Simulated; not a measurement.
## Single-point calculation, with input and output: MoS2 (part 2 of 2)

Continued. System: MoS2 (P6₃/mmc, 6 atoms in the cell). Method: DFT LDA+U, scalar-relativistic, plane waves, PAW, Ueff = 2 eV on Mo atom 1 d; Ueff = 2 eV on Mo atom 2 d, spin-polarised; cutoff 420 eV, 7×7×2 k-mesh, Gaussian smearing of 0.05 eV, collinear spins. The structure derives from an entry of the Crystallography Open Database. It belongs to a series of runs on one base structure; here: random orbitals: harmonics, high filling.

Geometry of the input (Å; fractional positions):
```
3.1610  0.0000  0.0000
-1.5805  2.7375  0.0000
0.0000  0.0000  12.2950
Mo 0.3333  0.6667  0.2500
Mo 0.6667  0.3333  0.7500
S  0.3333  0.6667  0.6275
S  0.6667  0.3333  0.1275
S  0.3333  0.6667  0.8725
S  0.6667  0.3333  0.3725
```

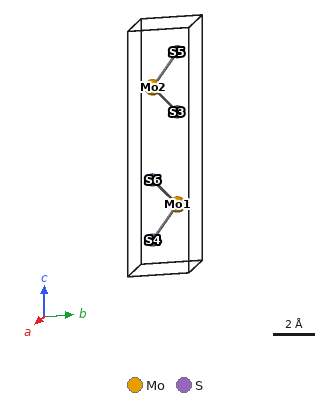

Fig. 1: The input geometry (ball-and-stick view of the cell of the calculation, seen slightly off an axis; atoms are numbered from 1 in the order of the input).

## Log, continued
```
SCF iter   1: F=—  HF=-13163.110627 eV  |F-HF|=—  |Δ(HF+E_count)|=         —  Δρ=7.12e-2 (↑7.12e-2 ↓7.12e-2)  dr2=1.49e1  dr2_m=2.70e0  M=0.000 μB ∫|m|=1.282 μB  β_m=0.30  ethr=3.10e-3  ⟨swp⟩=7.2  Hψ=10139  notcnv=0
preconditioner: auto → Resta (q_TF=auto, 2.421 Å⁻¹)  ε∞=6.3  [insulator: Δε(μ)=0.393 eV  Ē_g=9.384 eV  σ=0.050 eV  W_gap=0.55  n_scr=26 (ndim 8)  ℏωp=21.6 eV  f_vac=0.004  D(μ)=1.13/eV (n_scr^D=4)  ε∞_Penn≈6.3]
spin=Collinear: Resta preconditioning applied to the charge; magnetization (m = ρ↑ − ρ↓) channel mixes plain (no charge-response kernel on spin).
SCF iter   2: F=—  HF=-13160.589419 eV  |F-HF|=—  |Δ(HF+E_count)|=    2.52e0  Δρ=4.28e-2 (↑4.28e-2 ↓4.28e-2)  dr2=2.37e0  dr2_m=1.29e0  M=-0.000 μB ∫|m|=1.356 μB  β_m=0.30  ethr=3.10e-3  ⟨swp⟩=3.0  Hψ=4862  notcnv=0  defer=102
preconditioner: auto → Kerker (q_TF=auto, 2.421 Å⁻¹)  [metal: Δε(μ)=0.001 eV  Ē_g=8.756 eV  σ=0.050 eV  W_gap=0.02  n_scr=26 (ndim 8)  ℏωp=21.6 eV  f_vac=0.005  D(μ)=0.92/eV (n_scr^D=4)]
spin=Collinear: Kerker preconditioning applied to the charge; magnetization (m = ρ↑ − ρ↓) channel mixes plain (no charge-response kernel on spin).
SCF iter   3: F=—  HF=-13160.279010 eV  |F-HF|=—  |Δ(HF+E_count)|=   3.10e-1  Δρ=2.76e-2 (↑2.76e-2 ↓2.76e-2)  dr2=7.85e-1  dr2_m=6.30e-1  M=-0.000 μB ∫|m|=1.351 μB  β_m=0.30  ethr=3.10e-3  ⟨swp⟩=2.8  Hψ=3882  notcnv=0  defer=114
SCF iter   4: F=—  HF=-13160.281928 eV  |F-HF|=—  |Δ(HF+E_count)|=   2.92e-3  Δρ=2.04e-2 (↑2.04e-2 ↓2.04e-2)  dr2=3.73e-1  dr2_m=3.53e-1  M=-0.000 μB ∫|m|=1.232 μB  β_m=0.30  ethr=1.51e-3  ⟨swp⟩=2.8  Hψ=3482  notcnv=0  defer=114
SCF iter   5: F=—  HF=-13160.269738 eV  |F-HF|=—  |Δ(HF+E_count)|=   1.22e-2  Δρ=1.38e-2 (↑1.38e-2 ↓1.38e-2)  dr2=7.86e-2  dr2_m=1.77e-1  M=0.000 μB ∫|m|=1.213 μB  β_m=0.30  ethr=7.17e-4  ⟨swp⟩=2.9  Hψ=3957  notcnv=0  defer=112
SCF iter   6: F=—  HF=-13160.290487 eV  |F-HF|=—  |Δ(HF+E_count)|=   2.07e-2  Δρ=1.02e-2 (↑1.02e-2 ↓1.02e-2)  dr2=2.93e-2  dr2_m=9.82e-2  M=0.000 μB ∫|m|=1.152 μB  β_m=0.30  ethr=1.51e-4  ⟨swp⟩=2.2  Hψ=3400  notcnv=0  defer=116
SCF iter   7: F=—  HF=-13160.301450 eV  |F-HF|=—  |Δ(HF+E_count)|=   1.10e-2  Δρ=7.30e-3 (↑7.30e-3 ↓7.30e-3)  dr2=1.38e-3  dr2_m=5.16e-2  M=0.000 μB ∫|m|=1.127 μB  β_m=0.30  ethr=5.63e-5  ⟨swp⟩=2.1  Hψ=3314  notcnv=0  defer=116
Mixer restart at iter 7: flushing history
spin-set hold released at iteration 7 (site moments contracting): the magnetisation degrees of freedom join the quasi-Newton model from the next iteration; the mixer history was flushed
SCF iter   8: F=—  HF=-13160.310080 eV  |F-HF|=—  |Δ(HF+E_count)|=   8.63e-3  Δρ=5.37e-3 (↑5.37e-3 ↓5.37e-3)  dr2=7.52e-4  dr2_m=2.79e-2  M=0.000 μB ∫|m|=1.102 μB  β_m=0.65  ethr=2.65e-6  ⟨swp⟩=2.0  Hψ=2892  notcnv=0  defer=116
SCF iter   9: F=—  HF=-13160.320722 eV  |F-HF|=—  |Δ(HF+E_count)|=   1.06e-2  Δρ=3.06e-4 (↑3.06e-4 ↓3.06e-4)  dr2=2.00e-4  dr2_m=7.60e-5  M=0.000 μB ∫|m|=1.029 μB  β_m=0.73  ethr=1.45e-6  ⟨swp⟩=2.9  Hψ=3938  notcnv=0  defer=116
SCF iter  10: F=—  HF=-13160.320780 eV  |F-HF|=—  |Δ(HF+E_count)|=   5.79e-5  Δρ=1.43e-4 (↑1.43e-4 ↓1.42e-4)  dr2=4.72e-5  dr2_m=1.52e-5  M=-0.000 μB ∫|m|=1.023 μB  β_m=0.86  ethr=3.84e-7  ⟨swp⟩=2.1  Hψ=2838  notcnv=0  defer=116
SCF iter  11: F=—  HF=-13160.320798 eV  |F-HF|=—  |Δ(HF+E_count)|=   1.81e-5  Δρ=3.87e-5 (↑3.87e-5 ↓3.87e-5)  dr2=2.42e-5  dr2_m=1.84e-7  M=0.000 μB ∫|m|=1.019 μB  β_m=0.93  ethr=9.07e-8  ⟨swp⟩=2.0  Hψ=3106  notcnv=0  defer=116
SCF iter  12: F=—  HF=-13160.320796 eV  |F-HF|=—  |Δ(HF+E_count)|=   2.01e-6  Δρ=1.56e-5 (↑1.53e-5 ↓1.56e-5)  dr2=3.63e-6  dr2_m=8.54e-8  M=-0.000 μB ∫|m|=1.019 μB  β_m=0.97  ethr=4.65e-8  ⟨swp⟩=2.1  Hψ=2417  notcnv=0  defer=116
SCF iter  13: F=—  HF=-13160.320796 eV  |F-HF|=—  |Δ(HF+E_count)|=   4.96e-7  Δρ=2.60e-6 (↑2.60e-6 ↓1.76e-6)  dr2=4.08e-8  dr2_m=1.50e-9  M=0.000 μB ∫|m|=1.019 μB  β_m=0.97  ethr=1.92e-10  ⟨swp⟩=14.5  Hψ=16053  notcnv=0
Mixer restart at iter 13: flushing history
SCF iter  14: F=—  HF=-13160.324348 eV  |F-HF|=—  |Δ(HF+E_count)|=         —  Δρ=1.01e-5 (↑1.01e-5 ↓1.00e-5)  dr2=1.71e-6  dr2_m=1.59e-8  M=0.000 μB ∫|m|=1.018 μB  β_m=0.97  ethr=7.85e-11  ⟨swp⟩=3.0  Hψ=4549  notcnv=0
SCF iter  15: F=—  HF=-13164.689162 eV  |F-HF|=—  |Δ(HF+E_count)|=    4.36e0  Δρ=1.07e-2 (↑1.07e-2 ↓1.07e-2)  dr2=6.58e-1  dr2_m=3.65e-2  M=0.000 μB ∫|m|=0.422 μB  β_m=0.06  ethr=7.85e-11  ⟨swp⟩=7.3  Hψ=10946  notcnv=0  defer=18
SCF iter  16: F=—  HF=-13164.681736 eV  |F-HF|=—  |Δ(HF+E_count)|=   7.43e-3  Δρ=9.81e-3 (↑9.81e-3 ↓9.81e-3)  dr2=5.15e-1  dr2_m=3.39e-2  M=0.000 μB ∫|m|=0.404 μB  β_m=0.05  ethr=7.85e-11  ⟨swp⟩=5.7  Hψ=8612  notcnv=0  defer=132
SCF iter  17: F=—  HF=-13164.672549 eV  |F-HF|=—  |Δ(HF+E_count)|=   9.19e-3  Δρ=9.02e-3 (↑9.02e-3 ↓9.02e-3)  dr2=4.20e-1  dr2_m=3.00e-2  M=0.000 μB ∫|m|=0.389 μB  β_m=0.13  ethr=7.85e-11  ⟨swp⟩=5.0  Hψ=7772  notcnv=0  defer=132
SCF iter  18: F=—  HF=-13164.631346 eV  |F-HF|=—  |Δ(HF+E_count)|=   4.12e-2  Δρ=6.45e-3 (↑6.45e-3 ↓6.45e-3)  dr2=9.28e-2  dr2_m=2.39e-2  M=0.000 μB ∫|m|=0.364 μB  β_m=0.13  ethr=7.85e-11  ⟨swp⟩=6.5  Hψ=10006  notcnv=0  defer=132
SCF iter  19: F=—  HF=-13164.672987 eV  |F-HF|=—  |Δ(HF+E_count)|=   4.16e-2  Δρ=4.53e-3 (↑4.53e-3 ↓4.53e-3)  dr2=1.74e-2  dr2_m=1.47e-2  M=0.000 μB ∫|m|=0.294 μB  β_m=0.70  ethr=7.85e-11  ⟨swp⟩=6.2  Hψ=9484  notcnv=0  defer=132
SCF iter  20: F=—  HF=-13164.732085 eV  |F-HF|=—  |Δ(HF+E_count)|=   5.91e-2  Δρ=1.71e-3 (↑1.71e-3 ↓1.71e-3)  dr2=4.58e-3  dr2_m=2.24e-3  M=0.000 μB ∫|m|=0.098 μB  β_m=0.85  ethr=7.85e-11  ⟨swp⟩=6.2  Hψ=9812  notcnv=0  defer=164
SCF iter  21: F=—  HF=-13164.735330 eV  |F-HF|=—  |Δ(HF+E_count)|=   3.24e-3  Δρ=2.80e-4 (↑2.80e-4 ↓2.80e-4)  dr2=9.85e-4  dr2_m=1.92e-5  M=0.000 μB ∫|m|=0.009 μB  β_m=0.92  ethr=7.85e-11  ⟨swp⟩=5.8  Hψ=8698  notcnv=0  defer=170
SCF iter  22: F=—  HF=-13164.735253 eV  |F-HF|=—  |Δ(HF+E_count)|=   7.66e-5  Δρ=9.42e-5 (↑9.42e-5 ↓9.42e-5)  dr2=1.66e-4  dr2_m=7.81e-7  M=0.000 μB ∫|m|=0.001 μB  β_m=0.96  ethr=7.85e-11  ⟨swp⟩=4.6  Hψ=6468  notcnv=0  defer=170
SCF iter  23: F=—  HF=-13164.735233 eV  |F-HF|=—  |Δ(HF+E_count)|=   2.06e-5  Δρ=3.26e-5 (↑3.25e-5 ↓3.26e-5)  dr2=7.49e-6  dr2_m=4.69e-7  M=0.000 μB ∫|m|=0.001 μB  β_m=0.98  ethr=7.85e-11  ⟨swp⟩=4.0  Hψ=5906  notcnv=0  defer=170
SCF iter  24: F=—  HF=-13164.735233 eV  |F-HF|=—  |Δ(HF+E_count)|=   3.47e-8  Δρ=6.79e-6 (↑6.79e-6 ↓6.65e-6)  dr2=2.59e-7  dr2_m=1.28e-8  M=0.000 μB ∫|m|=0.000 μB  β_m=0.99  ethr=7.85e-11  ⟨swp⟩=3.1  Hψ=4905  notcnv=0  defer=170
iter 25 did not close the SCF: its close was put off for a magnetic moment that had not settled (scf_convergence_deferred on its scf_iter line)
SCF iter  25: F=-13164.735233 eV  HF=-13164.735233 eV  |F-HF|=2.40e-9  |Δ(HF+E_count)|=   2.17e-9  Δρ=1.09e-6 (↑9.93e-7 ↓1.09e-6)  dr2=3.97e-9  dr2_m=3.56e-10  M=0.000 μB ∫|m|=0.000 μB  β_m=1.00  ethr=7.85e-11  ⟨swp⟩=11.6  Hψ=14257  notcnv=0
SCF iter  26: F=-13164.735233 eV  HF=-13164.735233 eV  |F-HF|=6.26e-10  |Δ(HF+E_count)|=  4.44e-10  Δρ=3.58e-7 (↑3.57e-7 ↓3.58e-7)  dr2=7.96e-10  dr2_m=2.33e-11  M=0.000 μB ∫|m|=0.000 μB  ethr=7.64e-12  ⟨swp⟩=4.9  Hψ=11396  notcnv=0
WARN: the starting moments were not kept: the SCF closed with an absolute magnetisation of 6.9e-6 μB, where they sum to 4 μB in size (2 sites). That is at most 0.1 of that sum. Measured as dr2_m measures the in/out step, that magnetisation stands 6.6e-12 eV from none, at or under the dr2_threshold of 1.0e-7 eV: it is no larger than a step whose dr2_m would equal this threshold. The system may hold no moment; this SCF shows only that its start led to no more than that. To try another start: raise the starting moments (crystal.atoms[].spin, magnetization.per_species, magnetization.initial_magnetization, or on a non-collinear deck that types none of these the spinor_matrix: blocks that start its atoms; where the total moment is fixed, keep their sum and leave initial_magnetization as it is; typed ones take the place of any that the run laid by itself, positive ones on a crystal's lanthanoids without a Hubbard term where scf.initial_density.shell_occupations: [] is typed) or, if the notice of its spin-set hold's release reads "site moments contracting" or "site moments show no strong build", lengthen the hold (scf.mixing.spin_hold: { on: { confirm: 4 } }). Each may lead to a state that holds a moment. A second SCF, from the converged charge density, with the starting moments and any scf.initial_density.shell_occupations laid on it anew, would have followed, and was not run: the deck does not ask for one (magnetization.retry_lost_moments is false, the default). To let it run, set magnetization.retry_lost_moments: true and run the deck again, where that key's refused combinations let it; where memory then withholds it, that run's warning says so.
WARN: hamiltonian.hubbard: on 4 of 4 specified blocks the occupation matrix of this SCF's result fails the test of the specified filling. At site 0 ↑ (sites count from 0 in the list of atoms of the cell that this SCF solves) the least filled combination of the orbitals specified full has occupation 0.477, and the fullest combination of the orbitals specified empty has occupation 0.595; the filling counts as kept where the first is at least 0.75 and exceeds the second by more than 0.25. The same holds at site 0 ↓, site 1 ↑, site 1 ↓. The state of this SCF's result may not hold the specified filling, though these bounds can also misjudge a state that does. This warning does not say which state is lower in energy, or whether the specified filling is a self-consistent state at all; see hamiltonian.hubbard.sites[].starting_ns, Limitations, and scf.initial_density.shell_occupations in the input reference
SCF 1 converged in 26 iterations: F = -13164.735233 eV  dr2 = 7.96e-10
  greatest PAW one-centre occupation: 0.999 electrons in one spin orbital (limit 2), on the Mo atom at site 1 (counted from 0), in its partial waves of l = 0
SCF converged after 26 iterations
Magnetization: 0.0000 μB (26.0000 up, 26.0000 down)
Absolute magnetization: 0.0000 μB (∫|ρ↑−ρ↓|, with the PAW one-centre terms)
Spin contamination: 0.0000 ħ² per cell (⟨S²⟩ above its minimum at these occupations)
Per-site moments (μB) at R_I (Å): [(-3.915467073057749e-8, 0.9760741621119455), (3.93751863134662e-8, 0.9760741621119459), (-7.616036552739897e-8, 0.9760741621119459), (7.607360324284984e-8, 0.9760741621119455), (-7.616036541627782e-8, 0.9760741621119459), (7.60736032095369e-8, 0.9760741621119455)]
Free energy (F): -13164.735233 eV
Harris-Foulkes:  -13164.735233 eV  (|F-HF|=6.26e-10)
Internal energy: -13164.735233 eV  (E = F + TS)
E sigma→0 (E₀):  -13164.735233 eV
Fermi energy:    11.311187 eV
--- Per-component energies (eV) ---
  E_band       = -322.298129
  E_kinetic    = 1320.645750
  E_local      = -4096.558594  (includes V_loc(G=0)·N_el)
  E_nonlocal   = 413.064758
  E_hartree    = 1585.682201
  E_xc         = -753.978455
  E_vxc        = -813.589055  (∫ρ·V_xc dr)
  E_hubbard    = 4.949925  (on-site DFT+U / exact-exchange correction)
  E_vhub       = -0.575072  (the Hubbard potential's part of the band-sum identity)
  E_paw        = -8453.987978  (= ΣΔE_a)
  E_vpaw       = -316.650299  (= ΣTr[D̂ρ^β])
  E_aug_tail   = 0.000033  (compensation charges beyond the density's cutoff)
  E_ewald      = -3186.111296
  E_core_change = 1.558423  (= ΣΔE_core)
  E_smearing   = -0.000000  (= −TS)
  E_closure    = 0.000000  (closes the sum)
  Σ components = -13164.735233   (vs F -13164.735233, Δ=0.00e0)
--- Specified on-site occupations, and those of the state reported ---
  electrons in the specified blocks: 4.2000 specified, 10.4749 found
  site 0 (l=d) ↑: largest change of an orbital's occupation 0.5753; electrons 2.0000 specified, 2.6187 found; spectral distance 1.0063
  site 1 (l=d) ↓: largest change of an orbital's occupation 0.5753; electrons 2.0000 specified, 2.6187 found; spectral distance 1.0063
  site 0 (l=d) ↓: largest change of an orbital's occupation 0.5753; electrons 0.1000 specified, 2.6187 found; spectral distance 1.1307
  site 1 (l=d) ↑: largest change of an orbital's occupation 0.5753; electrons 0.1000 specified, 2.6187 found; spectral distance 1.1307
--- Forces (eV/Å), atoms counted from 1 ---
  atom   1  Mo     0.00000000     0.00000148     0.00000000
  atom   2  Mo     0.00000000    -0.00000148     0.00000000
  atom   3  S     -0.00000000    -0.00000006    -0.73899176
  atom   4  S      0.00000000     0.00000006    -0.73898580
  atom   5  S     -0.00000000    -0.00000006     0.73899176
  atom   6  S      0.00000000     0.00000006     0.73898580
  max |Σ_I F_I| component: 2.74e-10 eV/Å
--- Stress (GPa, compression-positive) ---
       -1.307339       0.000000       0.000000
        0.000000      -1.307331       0.000000
        0.000000       0.000000       5.558383
  P = ⅓ Tr σ = 0.9812 GPa (9.812 kbar)
--- Band table (eV; the first three rows and the last of 64) ---
  k-point 0 ↑: bands = ["-50.5684", "-50.5683", "-24.7995", "-24.7993", "-24.5833", "-24.5833", "-24.5833", "-24.5833", "-4.3442", "-4.1320", "-2.8861", "-2.5029", "3.6736", "4.5895", "7.0804", "7.0804", "7.0895", "7.0895", "7.4169", "8.3631", "8.3631", "8.3994", "8.3994", "9.6387", "9.6481", "10.8521", "12.9232", "12.9232", "12.9373", "12.9373", "13.2250", "13.2250", "13.3747", "13.3747"]
  k-point 1 ↑: bands = ["-50.5683", "-50.5683", "-24.7994", "-24.7994", "-24.5833", "-24.5833", "-24.5833", "-24.5833", "-4.2493", "-4.2493", "-2.6861", "-2.6861", "4.0749", "4.0749", "7.0849", "7.0849", "7.0849", "7.0849", "8.2659", "8.2659", "8.3812", "8.3812", "8.3812", "8.3812", "10.5711", "10.5711", "12.9267", "12.9267", "12.9267", "12.9267", "13.3030", "13.3030", "13.3030", "13.3030"]
  k-point 2 ↑: bands = ["-50.5601", "-50.5600", "-24.7831", "-24.7830", "-24.6650", "-24.6650", "-24.6017", "-24.6017", "-4.0320", "-3.8237", "-2.7572", "-2.4102", "4.0013", "4.8912", "6.5118", "6.5482", "6.7462", "7.4065", "7.4271", "7.5129", "7.9186", "7.9642", "8.6979", "9.6057", "9.7836", "10.2252", "12.5359", "12.6799", "12.8601", "12.8779", "13.0107", "13.0497", "13.4054", "13.4956"]
  k-point 31 ↓: bands = ["-50.5304", "-50.5303", "-24.9204", "-24.9204", "-24.7231", "-24.7231", "-24.7028", "-24.7028", "-2.6065", "-2.6065", "-2.0965", "-2.0965", "4.5062", "4.5062", "5.3636", "5.3636", "6.0843", "6.0843", "6.8057", "6.8057", "7.7873", "7.7873", "8.7044", "8.7044", "9.1994", "9.1994", "12.2433", "12.2433", "12.6001", "12.6001", "13.5176", "13.5176", "14.7639", "14.7639"]
Occupation matrices written to [file]
--- Löwdin populations: 6 sites ---
  site symbol       q [e]    m [muB]
     0     Mo     13.7372    -0.0000
     1     Mo     13.7372     0.0000
     2      S      6.0272    -0.0000
     3      S      6.0272     0.0000
     4      S      6.0272    -0.0000
     5      S      6.0272     0.0000
  spilling = 0.008019 (of n_electrons = 52.000000)
--- Occupation matrices: 2 shells (run DFT+U table (all-electron-ortho-atomic); ε = 1.06e-3) ---
  Mo0 d_4D: site group D3h (-6m2)
  Mo0 d_4D up     Tr n = 2.6187  λ = 0.477 0.477 0.535 0.535 0.595  [2× xz 0.50 E''(1.00) | 2× x2-y2 0.50 E'(1.00) | z2 1.00 A1'(1.00)]
  Mo0 d_4D dn     Tr n = 2.6187  λ = 0.477 0.477 0.535 0.535 0.595  [2× xz 0.50 E''(1.00) | 2× x2-y2 0.50 E'(1.00) | z2 1.00 A1'(1.00)]
  specified occupation → Mo0 d_4D up: matrix, ‖Δ‖_F = 1.1123, Tr Δ = -0.6187, displaced = 1.2377, d_λ = 1.0063; orbital distance = 1.5811
  specified occupation → Mo0 d_4D dn: matrix, ‖Δ‖_F = 1.1307, Tr Δ = -2.5187, displaced = 1.2594, d_λ = 1.1307; orbital distance = 0.0000
  Mo1 d_4D: site group D3h (-6m2)
  Mo1 d_4D up     Tr n = 2.6187  λ = 0.477 0.477 0.535 0.535 0.595  [2× xz 0.50 E''(1.00) | 2× x2-y2 0.50 E'(1.00) | z2 1.00 A1'(1.00)]
  Mo1 d_4D dn     Tr n = 2.6187  λ = 0.477 0.477 0.535 0.535 0.595  [2× xz 0.50 E''(1.00) | 2× x2-y2 0.50 E'(1.00) | z2 1.00 A1'(1.00)]
  specified occupation → Mo1 d_4D up: matrix, ‖Δ‖_F = 1.1307, Tr Δ = -2.5187, displaced = 1.2594, d_λ = 1.1307; orbital distance = 0.0000
  specified occupation → Mo1 d_4D dn: matrix, ‖Δ‖_F = 1.1123, Tr Δ = -0.6187, displaced = 1.2377, d_λ = 1.0063; orbital distance = 1.5811
  Tr n, λ and their labels are of the run-group-symmetrised matrices; stabiliser: 48 of 48 elements of G0×{1,Θ} (closed), max defect 5.3e-6 at τ = 2.2e-4
```

## Summary

```json
{"quantity": "outcome", "value": "converged"}
{"quantity": "space group (tolerance 0.01 Å)", "value": "P6₃/mmc (194)"}
{"quantity": "electrons treated", "value": "52"}
{"quantity": "free energy", "value": "−13164.7352 eV"}
{"quantity": "Fermi energy", "value": "11.311 eV"}
{"quantity": "gap on the k-point mesh", "value": "0.92 eV"}
{"quantity": "net moment of the cell", "value": "0.00 μB"}
{"quantity": "integrated absolute moment", "value": "0.00 μB"}
{"quantity": "pressure", "value": "0.98 GPa"}
{"quantity": "largest force (length of the vector)", "value": "0.739 eV/Å"}
{"quantity": "hardware", "value": "4 threads of Intel Xeon (Sapphire Rapids), 16 GiB of memory available, shared host"}
{"quantity": "wall time", "value": "20 s (CPU time 69 s)"}
{"quantity": "peak memory", "value": "0.59 GiB"}
```

Warnings of the run: starting moments were lost or changed; the typed occupations were not kept; the occupation matrices lower the symmetry.
